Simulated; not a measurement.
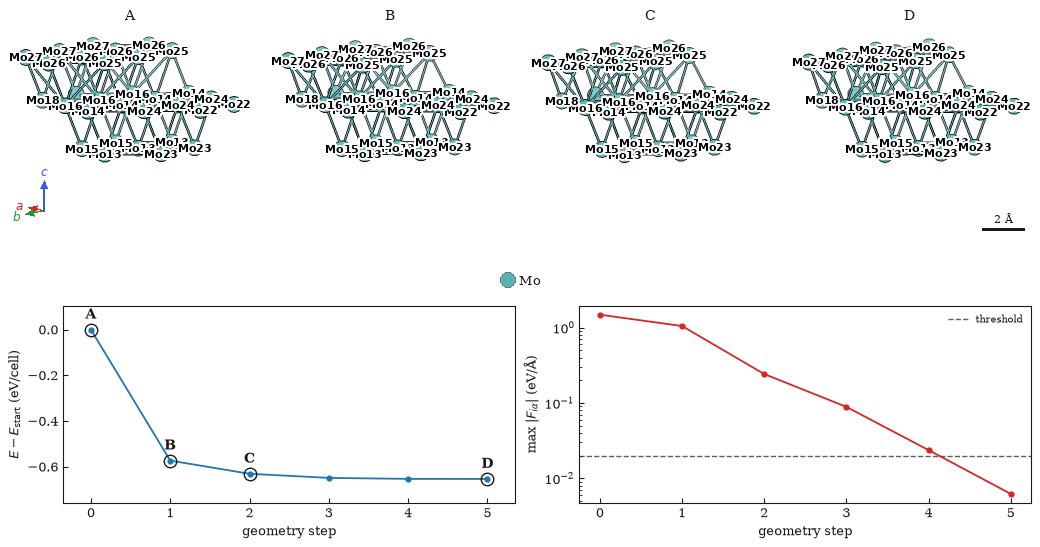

Frames of a constrained relaxation of a slab of composition Mo (cut from the Im-3m phase), marked on the history of the run. The picture is a ball-and-stick view of the atoms within 5.8 Å of the atom that moves most (axes of the 1 × 2 repeat of the cell, outlined in the plane, without the vacuum (origin shifted)), seen from a free direction.

Case: stripe over 3 of 6 cells, two steps. 12 atoms are held fixed.

The calculation used DFT PBE, scalar-relativistic, plane waves, PAW.

Input
```yaml
crystal:
  lattice:
    - [16.4221350404, 0.0, 0.0]
    - [-1.8246816712, 2.5804895664, 0.0]
    - [0.0, 0.0, 20.9390780747]
  atoms:
    - { symbol: Mo, position: [0.0, 0.0, 0.0716363918] }
    - { symbol: Mo, position: [0.0, 0.5, 0.1783636082] }
    - { symbol: Mo, position: [0.1666666667, 1.0, 0.0716363918] }
    - { symbol: Mo, position: [0.1666666667, 0.5, 0.1783636082] }
    - { symbol: Mo, position: [0.3333333333, 1.0, 0.0716363918] }
    - { symbol: Mo, position: [0.3333333333, 0.5, 0.1783636082] }
    - { symbol: Mo, position: [0.5, 0.0, 0.0716363918] }
    - { symbol: Mo, position: [0.5, 0.5, 0.1783636082] }
    - { symbol: Mo, position: [0.6666666667, 1.0, 0.0716363918] }
    - { symbol: Mo, position: [0.6666666667, 0.5, 0.1783636082] }
    - { symbol: Mo, position: [0.8333333333, 1.0, 0.0716363918] }
    - { symbol: Mo, position: [0.8333333333, 0.5, 0.1783636082] }
    - { symbol: Mo, position: [0.0, 0.0, 0.2850908247] }
    - { symbol: Mo, position: [0.0, 0.5, 0.3918180412] }
    - { symbol: Mo, position: [0.1666666667, 0.0, 0.2850908247] }
    - { symbol: Mo, position: [0.1666666667, 0.5, 0.3918180412] }
    - { symbol: Mo, position: [0.3333333333, 0.0, 0.2850908247] }
    - { symbol: Mo, position: [0.3333333333, 0.5, 0.3918180412] }
    - { symbol: Mo, position: [0.5, 0.0, 0.2850908247] }
    - { symbol: Mo, position: [0.5, 0.5, 0.3918180412] }
    - { symbol: Mo, position: [0.6666666667, 0.0, 0.2850908247] }
    - { symbol: Mo, position: [0.6666666667, 0.5, 0.3918180412] }
    - { symbol: Mo, position: [0.8333333333, 0.0, 0.2850908247] }
    - { symbol: Mo, position: [0.8333333333, 0.5, 0.3918180412] }
    - { symbol: Mo, position: [0.0, 0.0, 0.4985452577] }
    - { symbol: Mo, position: [0.1666666667, 0.0, 0.4985452577] }
    - { symbol: Mo, position: [0.3333333333, 0.0, 0.4985452577] }
basis:
  ecutwfc: 420
kpoints:
  mp_grid: { grid: [3, 16, 1] }
hamiltonian:
  xc: pbe
scf:
  occupations: { method: gaussian, width: 0.1 }
output:
  forces: true
  eigenvalues: true
  populations: true
  write_density: true
  write_potential: true
  elf: true
  volumetric_format: npy
relax:
  adjacent_minimum: "off"
  f_tol: 0.02
  max_steps: 45
  constraints: [{ sites: [0, 1, 2, 3, 4, 5, 6, 7, 8, 9, 10, 11] }]
efield:
  axis: 3
  dipole_correction: true
  ramp_width: 0.04
```

Launched with:
```bash
dft run input.yaml --threads 4 --pin off --max-ram 11264MiB --backend cpu --events-out ev --progress --plain --runs-dir out
```

Describe the path.

Over 5 geometry steps the energy falls by 0.653 eV per cell of the calculation. The largest force component left free by the constraints goes from 1.5 to 0.0062 eV/Å. The largest moves, 0.27 Å, are those of Mo25 and Mo27. Mo25 goes at 39° to the normal (−c side). The lattice vectors keep their values. Near-neighbour distances that change, for instance: Mo16–Mo25 3.160 → 2.935 Å, Mo14–Mo25 2.737 → 2.574 Å, Mo25–Mo26 2.737 → 2.602 Å, Mo15–Mo16 2.737 → 2.703 Å. Bond angles that change, for instance: Mo14–Mo25–Mo26 109.5° → 118.3°, Mo25–Mo26–Mo27 180.0° → 174.0°, Mo14–Mo25–Mo14 70.5° → 75.7°. From step 0 to 1: Mo atoms move most (0.20 Å), energy −0.573 eV per cell of the calculation. From step 1 to 2: Mo16 moves most (0.14 Å), energy −57.7 meV per cell of the calculation. From step 2 to 5: Mo26 moves most (0.06 Å), energy −22.6 meV per cell of the calculation.

```tsv
step	E − E(0), meV/atom	largest force component, eV/Å
0	0.00	1.4877
1	-21.22	1.0533
2	-23.36	0.2426
3	-24.03	0.0889
4	-24.19	0.0237
5	-24.20	0.0062
```

Cost: the PBE relaxation behind this (27 atoms in its input) needed 9.6 min on 4 threads of Intel Xeon 6975P-C (Granite Rapids), with a peak memory of 5.8 GiB. The host was shared, and the program was a development build.
